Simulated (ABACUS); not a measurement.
## Run report: Ag₂O, band-structure run (part 1 of 2)

- system: Ag₂O (6 atoms in the cell)
- method: Kohn-Sham DFT of a periodic cell, PBEsol, PseudoDojo NC SR 0.4.1 PBEsol standard, no spin polarisation (ABACUS 3.10.1)

The structure derives from an entry of the Crystallography Open Database. It belongs to a series of runs on one base structure; here: bands on the converged density.

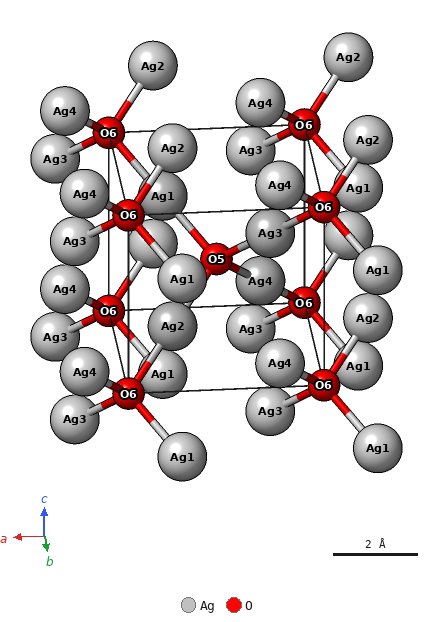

*The structure (ball-and-stick view of the cell of the calculation, seen at an oblique angle; neighbours outside the cell are drawn fainter; atoms are numbered from 1 in the order of the input). An atom can appear more than once, as a periodic image.*

Near neighbours in the periodic cell (some may lie outside the picture): Ag has 2 O at 2.04 Å; O has 4 Ag at 2.04 Å.

Input:
```
INPUT_PARAMETERS
suffix              Ag2O
calculation         nscf
basis_type          pw
pseudo_dir          ./
symmetry            -1
dft_functional      pbesol
ecutwfc             84.0
pseudo_rcut         7
nspin               1
nbands              59
ks_solver           dav
smearing_method     fd
smearing_sigma      0.00367493
scf_thr             1e-08
scf_nmax            100
mixing_type         broyden
mixing_beta         0.7
init_chg            file
pw_diag_thr         1e-07
out_band            1
kpar                4
```

File STRU:
```
ATOMIC_SPECIES
Ag 107.8682 Ag.upf
O 15.9990 O.upf

LATTICE_CONSTANT
1.8897261246

LATTICE_VECTORS
4.7180000000 0.0000000000 0.0000000000
0.0000000000 4.7180000000 0.0000000000
0.0000000000 0.0000000000 4.7180000000

ATOMIC_POSITIONS
Direct

Ag
0.0
4
0.7500000000 0.2500000000 0.7500000000 1 1 1
0.7500000000 0.7500000000 0.2500000000 1 1 1
0.2500000000 0.7500000000 0.7500000000 1 1 1
0.2500000000 0.2500000000 0.2500000000 1 1 1

O
0.0
2
0.5000000000 0.5000000000 0.5000000000 1 1 1
0.0000000000 0.0000000000 0.0000000000 1 1 1
```

File KPT:
```
K_POINTS
8
Line
0.00000000 0.00000000 0.00000000 6 // G
0.00000000 0.50000000 0.00000000 6 // X
0.50000000 0.50000000 0.00000000 6 // M
0.00000000 0.00000000 0.00000000 6 // G
0.50000000 0.50000000 0.50000000 6 // R
0.00000000 0.50000000 0.00000000 1 // X
0.50000000 0.50000000 0.00000000 6 // M
0.50000000 0.50000000 0.50000000 1 // R
```

Command:
```bash
OMP_NUM_THREADS=1 mpirun -np 4 abacus > log
```

Output:
```
ABACUS v3.10.1

               Atomic-orbital Based Ab-initio Computation at UStc

 ------------------------------------------------------------------------------------

 READING GENERAL INFORMATION
                           global_out_dir = OUT.Ag2O/
                           global_in_card = INPUT
                               pseudo_dir = ./
                              orbital_dir =
                                    DSIZE = 4
                                    GSIZE = 1

 READING UNITCELL INFORMATION
                                    ntype = 2
                  lattice constant (Bohr) = 1.88973
              lattice constant (Angstrom) = 1

 READING ATOM TYPE 1
                               atom label = Ag
                      L=0, number of zeta = 1
                      L=1, number of zeta = 1
                      L=2, number of zeta = 1
             number of atom for this type = 4

 READING ATOM TYPE 2
                               atom label = O
                      L=0, number of zeta = 1
                      L=1, number of zeta = 1
                      L=2, number of zeta = 1
             number of atom for this type = 2

                        TOTAL ATOM NUMBER = 6
DIRECT COORDINATES
    atom                   x                   y                   z     mag                  vx                  vy                  vz
taud_Ag1            0.7500000000        0.2500000000        0.7500000000  0.0000        0.0000000000        0.0000000000        0.0000000000
taud_Ag2            0.7500000000        0.7500000000        0.2500000000  0.0000        0.0000000000        0.0000000000        0.0000000000
taud_Ag3            0.2500000000        0.7500000000        0.7500000000  0.0000        0.0000000000        0.0000000000        0.0000000000
taud_Ag4            0.2500000000        0.2500000000        0.2500000000  0.0000        0.0000000000        0.0000000000        0.0000000000
taud_O1            0.5000000000        0.5000000000        0.5000000000  0.0000        0.0000000000        0.0000000000        0.0000000000
taud_O2            0.0000000000        0.0000000000        0.0000000000  0.0000        0.0000000000        0.0000000000        0.0000000000

                          Volume (Bohr^3) = 708.713
                             Volume (A^3) = 105.02

 Lattice vectors: (Cartesian coordinate: in unit of a_0)
               +4.718                  +0                  +0
                   +0              +4.718                  +0
                   +0                  +0              +4.718
 Reciprocal vectors: (Cartesian coordinate: in unit of 2 pi/a_0)
            +0.211954                  -0                  +0
                   -0           +0.211954                  -0
                   +0                  -0           +0.211954
 The esolver type has been set to : ksdft_pw

                PAO radial cut off (Bohr) = 7

 Read in pseudopotential file is Ag.upf
                     pseudopotential type = NC
          exchange-correlation functional = PBESOL
                 nonlocal core correction = 1
                        valence electrons = 19
                                     lmax = 2
                           number of zeta = 4
                     number of projectors = 6
                           L of projector = 0
                           L of projector = 0
                           L of projector = 1
                           L of projector = 1
                           L of projector = 2
                           L of projector = 2
                PAO radial cut off (Bohr) = 7

 Read in pseudopotential file is O.upf
                     pseudopotential type = NC
          exchange-correlation functional = PBESOL
                 nonlocal core correction = 1
                        valence electrons = 6
                                     lmax = 2
                           number of zeta = 2
                     number of projectors = 5
                           L of projector = 0
                           L of projector = 0
                           L of projector = 1
                           L of projector = 1
                           L of projector = 2
     initial pseudo atomic orbital number = 48

 SETUP THE ELECTRONS NUMBER
            electron number of element Ag = 19
      total electron number of element Ag = 76
             electron number of element O = 6
       total electron number of element O = 12
            AUTOSET number of electrons:  = 88
                           occupied bands = 44
                                   NBANDS = 59
                                   NLOCAL = 54

%%%%%%%%%%%%%%%%%%%%%%%%%%%%%%%%%%%%%%%%%%%%%%%%%%%%%%%%%%%%%%%%%%%%%%%%%%%%%%%%%%%%%%%%%%%%%%%%%%%%%%%%%%
 Warning: the number of valence electrons in pseudopotential > 11 for Ag: [Kr] 4d10 5s1
 Pseudopotentials with additional electrons can yield (more) accurate outcomes, but may be less efficient.
 If you're confident that your chosen pseudopotential is appropriate, you can safely ignore this warning.
%%%%%%%%%%%%%%%%%%%%%%%%%%%%%%%%%%%%%%%%%%%%%%%%%%%%%%%%%%%%%%%%%%%%%%%%%%%%%%%%%%%%%%%%%%%%%%%%%%%%%%%%%%

 SETUP THE PLANE WAVE BASIS
 energy cutoff for charge/potential (unit:Ry) = 336
            fft grid for charge/potential = [ 54, 54, 54 ]
                        fft grid division = [ 1, 1, 1 ]
        big fft grid for charge/potential = [ 54, 54, 54 ]
                                     nbxx = 157464
                                     nrxx = 157464

 SETUP PLANE WAVES FOR CHARGE/POTENTIAL
                    number of plane waves = 73525
                         number of sticks = 2121

 PARALLEL PW FOR CHARGE/POTENTIAL
     PROC   COLUMNS(POT)             PW
        1           2121          73525
 --------------- sum -------------------
        1           2121          73525
                            number of |g| = 566
                                  max |g| = 30.369
                                  min |g| = 0

----------- Double Check Mixing Parameters Begin ------------
mixing_type: broyden
mixing_beta: 0.7
mixing_gg0: 1
mixing_gg0_min: 0.1
mixing_ndim: 8
----------- Double Check Mixing Parameters End ------------

 SETUP K-POINTS
                                    nspin = 1
                                   nkstot = 38
K-POINTS DIRECT COORDINATES
 KPOINTS    DIRECT_X    DIRECT_Y    DIRECT_Z  WEIGHT
       1  0.00000000  0.00000000  0.00000000  1.0000
       2  0.00000000  0.08333333  0.00000000  1.0000
       3  0.00000000  0.16666667  0.00000000  1.0000
       4  0.00000000  0.25000000  0.00000000  1.0000
       5  0.00000000  0.33333333  0.00000000  1.0000
       6  0.00000000  0.41666667  0.00000000  1.0000
       7  0.00000000  0.50000000  0.00000000  1.0000
       8  0.08333333  0.50000000  0.00000000  1.0000
       9  0.16666667  0.50000000  0.00000000  1.0000
      10  0.25000000  0.50000000  0.00000000  1.0000
      11  0.33333333  0.50000000  0.00000000  1.0000
      12  0.41666667  0.50000000  0.00000000  1.0000
      13  0.50000000  0.50000000  0.00000000  1.0000
      14  0.41666667  0.41666667  0.00000000  1.0000
      15  0.33333333  0.33333333  0.00000000  1.0000
      16  0.25000000  0.25000000  0.00000000  1.0000
      17  0.16666667  0.16666667  0.00000000  1.0000
      18  0.08333333  0.08333333  0.00000000  1.0000
      19  0.00000000  0.00000000  0.00000000  1.0000
      20  0.08333333  0.08333333  0.08333333  1.0000
      21  0.16666667  0.16666667  0.16666667  1.0000
      22  0.25000000  0.25000000  0.25000000  1.0000
      23  0.33333333  0.33333333  0.33333333  1.0000
      24  0.41666667  0.41666667  0.41666667  1.0000
      25  0.50000000  0.50000000  0.50000000  1.0000
      26  0.41666667  0.50000000  0.41666667  1.0000
      27  0.33333333  0.50000000  0.33333333  1.0000
      28  0.25000000  0.50000000  0.25000000  1.0000
      29  0.16666667  0.50000000  0.16666667  1.0000
      30  0.08333333  0.50000000  0.08333333  1.0000
[... 8 further k points ...]

           k-point number in this process = 10
       minimum distributed K point number = 9

[... K-POINTS CARTESIAN COORDINATES: 10 rows ...]

[... K-POINTS DIRECT COORDINATES: 10 rows ...]

 SETUP PLANE WAVES FOR WAVE FUNCTIONS
     energy cutoff for wavefunc (unit:Ry) = 84
              fft grid for wave functions = [ 54, 54, 54 ]
                    number of plane waves = 10395
                         number of sticks = 577

 PARALLEL PW FOR WAVE FUNCTIONS
     PROC   COLUMNS(POT)             PW
        1            577          10395
 --------------- sum -------------------
        1            577          10395

 SETUP NONLOCAL PSEUDOPOTENTIALS IN PLANE WAVE BASIS
 Ag non-local projectors:
 projector 1 L=0
 projector 2 L=0
 projector 3 L=1
 projector 4 L=1
 projector 5 L=2
 projector 6 L=2
 O non-local projectors:
 projector 1 L=0
 projector 2 L=0
 projector 3 L=1
 projector 4 L=1
 projector 5 L=2
      TOTAL NUMBER OF NONLOCAL PROJECTORS = 98

 Init Non-Local PseudoPotential table :
 Init Non-Local-Pseudopotential done.

                                     npwx = 9230

 Make real space PAO into reciprocal space.
       max mesh points in Pseudopotential = 701
     dq(describe PAO in reciprocal space) = 0.01
                                    max q = 1104

 number of pseudo atomic orbitals for Ag is 4
WARNING: norm of atomic wavefunction # 3 of atomic type Ag is 0.999966, renormalized
WARNING: norm of atomic wavefunction # 4 of atomic type Ag is 0.994543, renormalized

 number of pseudo atomic orbitals for O is 2
WARNING: norm of atomic wavefunction # 2 of atomic type O is 0.999978, renormalized

 -------------------------------------------
 NONSELF-CONSISTENT
 -------------------------------------------
                                 init_chg = file
 try to read charge from file
 Read in the charge density: OUT.Ag2O//Ag2O-CHARGE-DENSITY.restart

 PW ALGORITHM --------------- ION=   1  ELEC=   1--------------------------------

 k(1/38) Iter steps (avg)=12 threshold=1e-07
 k(2/38) Iter steps (avg)=12 threshold=1e-07

 k(3/38) Iter steps (avg)=14 threshold=1e-07

 k(4/38) Iter steps (avg)=12 threshold=1e-07
 k(5/38) Iter steps (avg)=12 threshold=1e-07
 k(6/38) Iter steps (avg)=13 threshold=1e-07
 k(7/38) Iter steps (avg)=12 threshold=1e-07
 k(8/38) Iter steps (avg)=12 threshold=1e-07
 k(9/38) Iter steps (avg)=12 threshold=1e-07
 k(10/38) Iter steps (avg)=11 threshold=1e-07
[... levels at 10 k points of this process ...]

 Density error is 0.00000000000
                          Error Threshold = 1.00000000000e-07
----------------------------------------------------------
     Energy           Rydberg                 eV
----------------------------------------------------------
 E_KohnSham     -1304.7727877490     -17752.3445087315
 E_KS(sigma->0) -1304.7720324256     -17752.3342320283
 E_Harris       -1304.7727877490     -17752.3445087315
 E_band         -98.3391527067       -1337.9728133031
 E_one_elec     -657.7100295259      -8948.6040333010
 E_Hartree      366.1032894157       4981.0907925971
 E_xc           -200.1912651628      -2723.7418960425
 E_Ewald        -812.9732718291      -11061.0688185786
 E_entropy(-TS) -0.0015106470        -0.0205534064
 E_descf        0.0000000000         0.0000000000
 E_exx          0.0000000000         0.0000000000
 E_Fermi        0.8018266924         10.9094118254
----------------------------------------------------------

 charge density convergence is achieved
 final etot is -17752.344509 eV
 EFERMI = 10.909411825 eV
```
